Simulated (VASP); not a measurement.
## Run report: NaYbSe$_{2}$, geometry relaxation (part 1 of 3)

NaYbSe$_{2}$ (R-3m, 4 atoms in the cell), computed with Kohn-Sham DFT of a periodic cell, BLYP with D3(BJ), VASP PAW PBE potentials, recommended (VASP 6.6.1).

The structure derives from an entry of the Crystallography Open Database. The run did not end well.

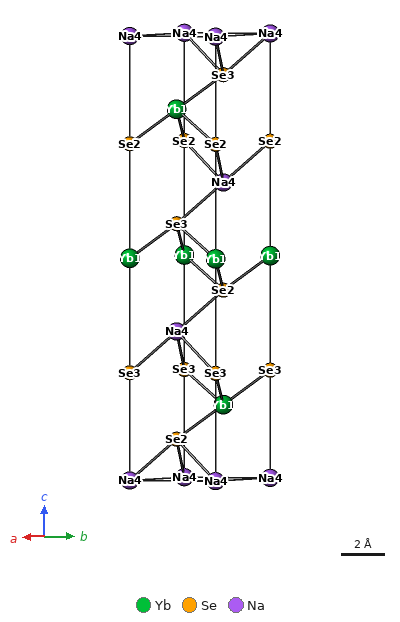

**Figure 1.** The input geometry (ball-and-stick view of the cell 3 times as large as that of the calculation, set on its symmetry axes, seen at an oblique angle; atoms are numbered from 1 in the order of the input). An atom can appear more than once, as a periodic image.

INCAR:
```
  AGGAC = 1.0
  AGGAX = 1.0
  ALDAC = 0.0
  ALDAX = 1.0
  ALGO = Fast
  EDIFF = 1E-6
  EDIFFG = -0.01
  ENCUT = 600
  GGA = B5
  IBRION = 2
  ISIF = 3
  ISMEAR = -1
  ISPIN = 2
  IVDW = 12
  LASPH = True
  LCHARG = False
  LMAXMIX = 6
  LORBIT = 11
  LREAL = False
  LWAVE = False
  MAGMOM = 1 0 0 0
  NELM = 120
  NSW = 60
  PREC = Accurate
  SIGMA = 0.05
  VDW_A1 = 0.4298
  VDW_A2 = 4.2359
  VDW_S6 = 1.0
  VDW_S8 = 2.6996
```

KPOINTS:
```
k-points
0
Gamma
  6 6 6
```

POSCAR:
```
NaYbSe2
1.0
    2.0284000000      1.1710972860      6.9240000000
   -2.0284000000      1.1710972860      6.9240000000
    0.0000000000     -2.3421945720      6.9240000000
Yb Se Na
1 2 1
Direct
    0.5000000000      0.5000000000      0.5000000000
    0.7576200000      0.7576200000      0.7576200000
    0.2423800000      0.2423800000      0.2423800000
    0.0000000000      0.0000000000      0.0000000000
```

Hardware: 1 thread of Intel Xeon (Emerald Rapids), 360 GiB of memory available, shared host.

Launch command:
```bash
cat potpaw_PBE.64/Yb/POTCAR potpaw_PBE.64/Se/POTCAR potpaw_PBE.64/Na_pv/POTCAR > POTCAR
mpirun -np 1 vasp_std > vasp.out
```

OSZICAR:
```
N       E                     dE             d eps       ncg     rms          rms(c)
DAV:   1     0.369087088142E+03    0.36909E+03   -0.19086E+04  4728   0.101E+04
DAV:   2     0.500794399246E+02   -0.31901E+03   -0.31139E+03  4694   0.937E+02
DAV:   3    -0.984822929513E+01   -0.59928E+02   -0.58683E+02  4980   0.225E+02
DAV:   4    -0.164219142410E+02   -0.65737E+01   -0.65137E+01  6404   0.622E+01
DAV:   5    -0.170875800296E+02   -0.66567E+00   -0.66287E+00  5688   0.199E+01    0.310E+01
RMM:   6    -0.186648214551E+02   -0.15772E+01   -0.16116E+01  4579   0.847E+01    0.437E+01
RMM:   7    -0.169214639160E+02    0.17434E+01   -0.42462E+00  4539   0.399E+01    0.256E+01
RMM:   8    -0.171037261893E+02   -0.18226E+00   -0.10508E+01  4328   0.581E+01    0.148E+01
RMM:   9    -0.157339086930E+02    0.13698E+01   -0.16436E+00  4483   0.241E+01    0.917E+00
RMM:  10    -0.157516131665E+02   -0.17704E-01   -0.29744E-01  5356   0.651E+00    0.650E+00
RMM:  11    -0.157537442387E+02   -0.21311E-02   -0.12803E-01  5338   0.468E+00    0.622E+00
RMM:  12    -0.157610184512E+02   -0.72742E-02   -0.75864E-02  5305   0.417E+00    0.659E+00
RMM:  13    -0.157613092652E+02   -0.29081E-03   -0.66291E-02  4756   0.457E+00    0.510E+00
RMM:  14    -0.157634006503E+02   -0.20914E-02   -0.38649E-02  5200   0.338E+00    0.477E+00
RMM:  15    -0.157666646724E+02   -0.32640E-02   -0.31687E-02  5605   0.278E+00    0.500E+00
RMM:  16    -0.157691696283E+02   -0.25050E-02   -0.24500E-02  5444   0.277E+00    0.474E+00
RMM:  17    -0.157708577529E+02   -0.16881E-02   -0.19903E-02  5773   0.245E+00    0.450E+00
RMM:  18    -0.157755985161E+02   -0.47408E-02   -0.19609E-02  5292   0.310E+00    0.369E+00
RMM:  19    -0.157756879673E+02   -0.89451E-04   -0.13124E-02  5560   0.226E+00    0.300E+00
RMM:  20    -0.157767551981E+02   -0.10672E-02   -0.10833E-02  5839   0.192E+00    0.313E+00
RMM:  21    -0.157772410566E+02   -0.48586E-03   -0.79340E-03  5509   0.179E+00    0.280E+00
RMM:  22    -0.157777741279E+02   -0.53307E-03   -0.68719E-03  5969   0.157E+00    0.258E+00
RMM:  23    -0.157781087257E+02   -0.33460E-03   -0.55498E-03  5962   0.143E+00    0.233E+00
RMM:  24    -0.157782715758E+02   -0.16285E-03   -0.46057E-03  5966   0.130E+00    0.204E+00
RMM:  25    -0.157780772802E+02    0.19430E-03   -0.39351E-03  5731   0.126E+00    0.113E+00
RMM:  26    -0.157782020393E+02   -0.12476E-03   -0.32562E-03  6024   0.109E+00    0.814E-01
RMM:  27    -0.157783566399E+02   -0.15460E-03   -0.25596E-03  5969   0.993E-01    0.572E-01
RMM:  28    -0.157785406703E+02   -0.18403E-03   -0.21042E-03  6031   0.886E-01    0.490E-01
RMM:  29    -0.157787295649E+02   -0.18889E-03   -0.17591E-03  5958   0.800E-01    0.530E-01
RMM:  30    -0.157788508122E+02   -0.12125E-03   -0.15186E-03  5826   0.745E-01    0.435E-01
RMM:  31    -0.157789494762E+02   -0.98664E-04   -0.13065E-03  5782   0.689E-01    0.237E-01
RMM:  32    -0.157790532913E+02   -0.10382E-03   -0.10752E-03  5801   0.629E-01    0.188E-01
RMM:  33    -0.157791468334E+02   -0.93542E-04   -0.94947E-04  5924   0.571E-01    0.164E-01
RMM:  34    -0.157792260764E+02   -0.79243E-04   -0.79500E-04  5770   0.525E-01    0.151E-01
RMM:  35    -0.157792958315E+02   -0.69755E-04   -0.70028E-04  5539   0.483E-01    0.152E-01
RMM:  36    -0.157793553555E+02   -0.59524E-04   -0.59981E-04  5379   0.448E-01    0.159E-01
RMM:  37    -0.157794065369E+02   -0.51181E-04   -0.53364E-04  5326   0.417E-01    0.153E-01
RMM:  38    -0.157794485164E+02   -0.41979E-04   -0.46274E-04  5300   0.389E-01    0.122E-01
RMM:  39    -0.157794858016E+02   -0.37285E-04   -0.40712E-04  5277   0.363E-01    0.696E-02
RMM:  40    -0.157795177440E+02   -0.31942E-04   -0.34460E-04  4959   0.337E-01    0.667E-02
RMM:  41    -0.157795450266E+02   -0.27283E-04   -0.30362E-04  4923   0.315E-01    0.738E-02
RMM:  42    -0.157795679097E+02   -0.22883E-04   -0.26062E-04  4752   0.296E-01    0.768E-02
RMM:  43    -0.157795864361E+02   -0.18526E-04   -0.22518E-04  4849   0.278E-01    0.618E-02
RMM:  44    -0.157796012670E+02   -0.14831E-04   -0.18557E-04  4638   0.261E-01    0.623E-02
RMM:  45    -0.157796125272E+02   -0.11260E-04   -0.15264E-04  4692   0.246E-01    0.640E-02
RMM:  46    -0.157796198358E+02   -0.73086E-05   -0.11564E-04  4586   0.232E-01    0.634E-02
RMM:  47    -0.157796238406E+02   -0.40048E-05   -0.82985E-05  4540   0.219E-01    0.631E-02
RMM:  48    -0.157796252830E+02   -0.14424E-05   -0.54696E-05  4455   0.207E-01    0.660E-02
RMM:  49    -0.157796240266E+02    0.12564E-05   -0.25686E-05  4444   0.196E-01    0.689E-02
RMM:  50    -0.157796204058E+02    0.36208E-05    0.17017E-06  4354   0.186E-01    0.699E-02
RMM:  51    -0.157796159877E+02    0.44181E-05    0.27759E-05  4320   0.178E-01    0.722E-02
RMM:  52    -0.157796110756E+02    0.49121E-05    0.34096E-05  4206   0.168E-01    0.654E-02
RMM:  53    -0.157796090433E+02    0.20324E-05    0.21314E-05  4177   0.160E-01    0.593E-02
RMM:  54    -0.157796133609E+02   -0.43176E-05   -0.81270E-05  4071   0.153E-01    0.624E-02
RMM:  55    -0.157796097311E+02    0.36298E-05    0.21097E-05  4040   0.145E-01    0.645E-02
RMM:  56    -0.157796114804E+02   -0.17493E-05   -0.36388E-05  4031   0.139E-01    0.794E-02
RMM:  57    -0.157796030531E+02    0.84273E-05    0.53798E-05  3883   0.133E-01    0.786E-02
RMM:  58    -0.157795969939E+02    0.60593E-05    0.15215E-05  3894   0.127E-01    0.732E-02
RMM:  59    -0.157795856270E+02    0.11367E-04    0.93996E-05  3795   0.122E-01    0.734E-02
RMM:  60    -0.157795726446E+02    0.12982E-04    0.93363E-05  3732   0.117E-01    0.754E-02
RMM:  61    -0.157795575388E+02    0.15106E-04    0.12478E-04  3709   0.113E-01    0.819E-02
RMM:  62    -0.157795407590E+02    0.16780E-04    0.14617E-04  3695   0.109E-01    0.780E-02
RMM:  63    -0.157795246473E+02    0.16112E-04    0.16234E-04  3580   0.104E-01    0.817E-02
RMM:  64    -0.157795139739E+02    0.10673E-04    0.12975E-04  3572   0.997E-02    0.865E-02
RMM:  65    -0.157795084216E+02    0.55523E-05    0.64620E-05  3456   0.960E-02    0.876E-02
RMM:  66    -0.157795058475E+02    0.25741E-05   -0.14496E-06  3512   0.927E-02    0.887E-02
RMM:  67    -0.157795014853E+02    0.43623E-05    0.16474E-05  3364   0.892E-02    0.947E-02
RMM:  68    -0.157794974169E+02    0.40684E-05    0.16733E-05  3295   0.862E-02    0.965E-02
RMM:  69    -0.157794928193E+02    0.45976E-05    0.29229E-05  3254   0.834E-02    0.986E-02
RMM:  70    -0.157794892881E+02    0.35313E-05    0.18873E-05  3225   0.806E-02    0.100E-01
RMM:  71    -0.157794844499E+02    0.48381E-05    0.58037E-06  3448   0.825E-02    0.800E-02
RMM:  72    -0.157794832670E+02    0.11829E-05   -0.23241E-05  3166   0.780E-02    0.816E-02
RMM:  73    -0.157794817859E+02    0.14810E-05   -0.13194E-05  3293   0.757E-02    0.856E-02
RMM:  74    -0.157794802861E+02    0.14998E-05   -0.94958E-06  3061   0.720E-02    0.844E-02
RMM:  75    -0.157794789750E+02    0.13111E-05   -0.78949E-06  3210   0.710E-02    0.893E-02
RMM:  76    -0.157794742699E+02    0.47051E-05    0.45692E-05  3152   0.690E-02    0.941E-02
RMM:  77    -0.157794742993E+02   -0.29319E-07   -0.46277E-06  3135   0.674E-02
   1 F= -.18925525E+02 E0= -.18905015E+02  d E =-.189255E+02  mag=     0.4309
       N       E                     dE             d eps       ncg     rms          rms(c)
DAV:   1    -0.170689575213E+02   -0.12895E+01   -0.12034E+01  4850   0.147E+02    0.502E+01
RMM:   2    -0.189074397284E+02   -0.18385E+01   -0.19557E+01  4500   0.106E+02    0.216E+01
RMM:   3    -0.173740412433E+02    0.15334E+01   -0.22377E+01  4463   0.763E+01    0.168E+01
RMM:   4    -0.157583115124E+02    0.16157E+01   -0.29236E+00  4347   0.302E+01    0.141E+01
RMM:   5    -0.157002238898E+02    0.58088E-01   -0.13496E+00  4372   0.234E+01    0.874E+00
RMM:   6    -0.156528780536E+02    0.47346E-01   -0.42226E-01  4268   0.117E+01    0.121E+01
RMM:   7    -0.156719699313E+02   -0.19092E-01   -0.20127E-01  4448   0.745E+00    0.977E+00
RMM:   8    -0.156832305880E+02   -0.11261E-01   -0.14553E-01  4823   0.558E+00    0.978E+00
RMM:   9    -0.156921789598E+02   -0.89484E-02   -0.83445E-02  5260   0.397E+00    0.991E+00
RMM:  10    -0.156989883254E+02   -0.68094E-02   -0.45628E-02  5292   0.335E+00    0.894E+00
RMM:  11    -0.156932360522E+02    0.57523E-02   -0.29128E-02  5258   0.333E+00    0.510E+00
RMM:  12    -0.156785689045E+02    0.14667E-01   -0.20268E-02  5258   0.352E+00    0.489E+00
RMM:  13    -0.156795321148E+02   -0.96321E-03    0.14904E-02  5554   0.269E+00    0.438E+00
RMM:  14    -0.156497551197E+02    0.29777E-01    0.18808E-02  5503   0.291E+00    0.843E+00
RMM:  15    -0.156550463808E+02   -0.52913E-02    0.49282E-02  5666   0.242E+00    0.754E+00
RMM:  16    -0.156553851825E+02   -0.33880E-03    0.43417E-02  5684   0.206E+00    0.778E+00
RMM:  17    -0.156625944277E+02   -0.72092E-02    0.45214E-02  5750   0.211E+00    0.837E+00
RMM:  18    -0.156938836515E+02   -0.31289E-01    0.27163E-02  5834   0.287E+00    0.304E+00
RMM:  19    -0.156976185371E+02   -0.37349E-02   -0.63153E-03  5685   0.190E+00    0.299E+00
RMM:  20    -0.156992049971E+02   -0.15865E-02   -0.59575E-03  5624   0.151E+00    0.322E+00
RMM:  21    -0.157005624552E+02   -0.13575E-02   -0.35372E-03  5395   0.132E+00    0.335E+00
RMM:  22    -0.157005164648E+02    0.45990E-04   -0.15337E-03  5106   0.122E+00    0.222E+00
RMM:  23    -0.156890447229E+02    0.11472E-01    0.43595E-03  5694   0.166E+00    0.523E+00
RMM:  24    -0.156886070939E+02    0.43763E-03    0.10520E-02  5604   0.107E+00    0.515E+00
RMM:  25    -0.156881475931E+02    0.45950E-03    0.11071E-02  5693   0.890E-01    0.521E+00
RMM:  26    -0.156920597828E+02   -0.39122E-02    0.45574E-03  5373   0.943E-01    0.503E+00
RMM:  27    -0.156957582454E+02   -0.36985E-02   -0.78658E-03  5462   0.930E-01    0.528E+00
RMM:  28    -0.156960764796E+02   -0.31823E-03   -0.39956E-03  5649   0.711E-01    0.537E+00
RMM:  29    -0.156963129291E+02   -0.23645E-03   -0.11901E-03  5749   0.631E-01    0.544E+00
RMM:  30    -0.156953328847E+02    0.98004E-03    0.15162E-03  5357   0.624E-01    0.563E+00
RMM:  31    -0.156946124021E+02    0.72048E-03    0.27289E-03  5718   0.550E-01    0.577E+00
RMM:  32    -0.156944721693E+02    0.14023E-03    0.27116E-03  5717   0.511E-01    0.594E+00
RMM:  33    -0.156945315341E+02   -0.59365E-04    0.21057E-03  5516   0.495E-01    0.599E+00
RMM:  34    -0.156946566181E+02   -0.12508E-03    0.18655E-03  5520   0.470E-01    0.599E+00
RMM:  35    -0.156965813479E+02   -0.19247E-02   -0.23358E-03  5770   0.559E-01    0.535E+00
RMM:  36    -0.156975377589E+02   -0.95641E-03   -0.23759E-03  5819   0.501E-01    0.420E+00
RMM:  37    -0.156973622221E+02    0.17554E-03    0.26232E-04  5544   0.418E-01    0.398E+00
RMM:  38    -0.156972130065E+02    0.14922E-03    0.10061E-03  5513   0.386E-01    0.400E+00
RMM:  39    -0.156972116585E+02    0.13480E-05    0.15173E-03  5297   0.373E-01    0.411E+00
RMM:  40    -0.156975344355E+02   -0.32278E-03    0.91276E-04  5473   0.373E-01    0.416E+00
RMM:  41    -0.156974385981E+02    0.95837E-04   -0.54353E-04  5523   0.364E-01    0.413E+00
RMM:  42    -0.156982389257E+02   -0.80033E-03   -0.38712E-03  5814   0.394E-01    0.371E+00
RMM:  43    -0.156990430810E+02   -0.80416E-03   -0.60547E-03  5747   0.373E-01    0.318E+00
RMM:  44    -0.156999802661E+02   -0.93719E-03   -0.73468E-03  5722   0.358E-01    0.281E+00
RMM:  45    -0.157007342731E+02   -0.75401E-03   -0.70141E-03  5564   0.313E-01    0.263E+00
RMM:  46    -0.157011175671E+02   -0.38329E-03   -0.51647E-03  4926   0.269E-01    0.238E+00
RMM:  47    -0.157038166659E+02   -0.26991E-02   -0.13304E-02  6001   0.646E-01    0.997E-01
RMM:  48    -0.157049040263E+02   -0.10874E-02   -0.10176E-02  5926   0.482E-01    0.570E-01
RMM:  49    -0.157053890668E+02   -0.48504E-03   -0.53769E-03  5683   0.314E-01    0.572E-01
RMM:  50    -0.157057562965E+02   -0.36723E-03   -0.36370E-03  5509   0.265E-01    0.517E-01
RMM:  51    -0.157059513529E+02   -0.19506E-03   -0.23324E-03  5198   0.215E-01    0.501E-01
RMM:  52    -0.157063912279E+02   -0.43987E-03   -0.24827E-03  5700   0.343E-01    0.422E-01
RMM:  53    -0.157065467184E+02   -0.15549E-03   -0.14963E-03  5346   0.230E-01    0.406E-01
RMM:  54    -0.157066600304E+02   -0.11331E-03   -0.11048E-03  5366   0.221E-01    0.322E-01
RMM:  55    -0.157067203288E+02   -0.60298E-04   -0.74899E-04  5326   0.193E-01    0.360E-01
RMM:  56    -0.157067421345E+02   -0.21806E-04   -0.52602E-04  4733   0.159E-01    0.344E-01
RMM:  57    -0.157067568075E+02   -0.14673E-04   -0.41195E-04  5095   0.141E-01    0.287E-01
RMM:  58    -0.157067812291E+02   -0.24422E-04   -0.34187E-04  4222   0.125E-01    0.254E-01
RMM:  59    -0.157068011950E+02   -0.19966E-04   -0.29114E-04  4160   0.118E-01    0.234E-01
RMM:  60    -0.157068195350E+02   -0.18340E-04   -0.25983E-04  3781   0.112E-01    0.210E-01
RMM:  61    -0.157068353957E+02   -0.15861E-04   -0.24341E-04  3874   0.112E-01    0.167E-01
RMM:  62    -0.157068533899E+02   -0.17994E-04   -0.22742E-04  3712   0.104E-01    0.148E-01
RMM:  63    -0.157068697520E+02   -0.16362E-04   -0.21460E-04  3441   0.978E-02    0.147E-01
RMM:  64    -0.157068852074E+02   -0.15455E-04   -0.20457E-04  3387   0.928E-02    0.148E-01
RMM:  65    -0.157068996114E+02   -0.14404E-04   -0.19669E-04  3453   0.910E-02    0.144E-01
RMM:  66    -0.157069134491E+02   -0.13838E-04   -0.18827E-04  3355   0.841E-02    0.142E-01
RMM:  67    -0.157069259219E+02   -0.12473E-04   -0.18216E-04  3480   0.877E-02    0.145E-01
RMM:  68    -0.157069389327E+02   -0.13011E-04   -0.17402E-04  3395   0.814E-02    0.171E-01
RMM:  69    -0.157069515352E+02   -0.12602E-04   -0.16742E-04  3356   0.810E-02    0.185E-01
RMM:  70    -0.157069642694E+02   -0.12734E-04   -0.16163E-04  3343   0.803E-02    0.169E-01
RMM:  71    -0.157069757511E+02   -0.11482E-04   -0.15547E-04  3428   0.789E-02    0.155E-01
RMM:  72    -0.157069865474E+02   -0.10796E-04   -0.14922E-04  3491   0.766E-02    0.109E-01
RMM:  73    -0.157069965565E+02   -0.10009E-04   -0.13943E-04  2874   0.723E-02    0.117E-01
RMM:  74    -0.157070058201E+02   -0.92636E-05   -0.13509E-04  2799   0.656E-02    0.102E-01
RMM:  75    -0.157070147424E+02   -0.89224E-05   -0.13135E-04  2641   0.633E-02    0.598E-02
RMM:  76    -0.157070235415E+02   -0.87990E-05   -0.12741E-04  2651   0.594E-02    0.430E-02
RMM:  77    -0.157070319214E+02   -0.83799E-05   -0.12238E-04  2549   0.562E-02    0.259E-02
RMM:  78    -0.157070400198E+02   -0.80985E-05   -0.11860E-04  2532   0.553E-02    0.201E-02
RMM:  79    -0.157070478447E+02   -0.78248E-05   -0.11497E-04  2527   0.538E-02    0.160E-02
RMM:  80    -0.157070553766E+02   -0.75319E-05   -0.11095E-04  2503   0.532E-02    0.143E-02
RMM:  81    -0.157070626228E+02   -0.72462E-05   -0.10718E-04  2495   0.516E-02    0.128E-02
RMM:  82    -0.157070696069E+02   -0.69841E-05   -0.10320E-04  2442   0.494E-02    0.120E-02
RMM:  83    -0.157070762872E+02   -0.66803E-05   -0.99772E-05  2417   0.479E-02    0.132E-02
RMM:  84    -0.157070827068E+02   -0.64195E-05   -0.96530E-05  2415   0.467E-02    0.121E-02
RMM:  85    -0.157070887784E+02   -0.60716E-05   -0.93606E-05  2409   0.471E-02    0.368E-03
RMM:  86    -0.157070947416E+02   -0.59633E-05   -0.90577E-05  2388   0.453E-02    0.133E-03
RMM:  87    -0.157071005364E+02   -0.57948E-05   -0.87650E-05  2356   0.438E-02    0.422E-03
RMM:  88    -0.157071060886E+02   -0.55521E-05   -0.84852E-05  2276   0.424E-02    0.366E-03
RMM:  89    -0.157071114458E+02   -0.53572E-05   -0.82361E-05  2229   0.415E-02    0.372E-03
RMM:  90    -0.157071166273E+02   -0.51815E-05   -0.79934E-05  2175   0.404E-02    0.366E-03
RMM:  91    -0.157071216356E+02   -0.50083E-05   -0.77664E-05  2131   0.395E-02    0.403E-03
RMM:  92    -0.157071264600E+02   -0.48244E-05   -0.75494E-05  2116   0.385E-02    0.362E-03
RMM:  93    -0.157071311544E+02   -0.46944E-05   -0.73394E-05  2066   0.379E-02    0.463E-03
RMM:  94    -0.157071356901E+02   -0.45357E-05   -0.71464E-05  2004   0.372E-02    0.515E-03
RMM:  95    -0.157071400695E+02   -0.43795E-05   -0.69404E-05  1947   0.361E-02    0.563E-03
RMM:  96    -0.157071443231E+02   -0.42536E-05   -0.67532E-05  1977   0.358E-02    0.625E-03
RMM:  97    -0.157071484228E+02   -0.40998E-05   -0.65461E-05  1915   0.346E-02    0.707E-03
RMM:  98    -0.157071524194E+02   -0.39966E-05   -0.63760E-05  1983   0.343E-02    0.834E-03
RMM:  99    -0.157071562158E+02   -0.37964E-05   -0.61678E-05  1874   0.337E-02    0.879E-03
RMM: 100    -0.157071598715E+02   -0.36557E-05   -0.59885E-05  1796   0.330E-02    0.924E-03
RMM: 101    -0.157071633756E+02   -0.35041E-05   -0.57996E-05  1769   0.324E-02    0.957E-03
RMM: 102    -0.157071667667E+02   -0.33911E-05   -0.56303E-05  1772   0.319E-02    0.103E-02
```

Time and hardware: the BLYP+D3(BJ) cell relaxation behind this (4 atoms in its input) was stopped at its time limit after 2.6 h of wall time on one MPI rank of Intel Xeon Platinum 8559C (Emerald Rapids). The machine was shared with other jobs, which can slow a run.
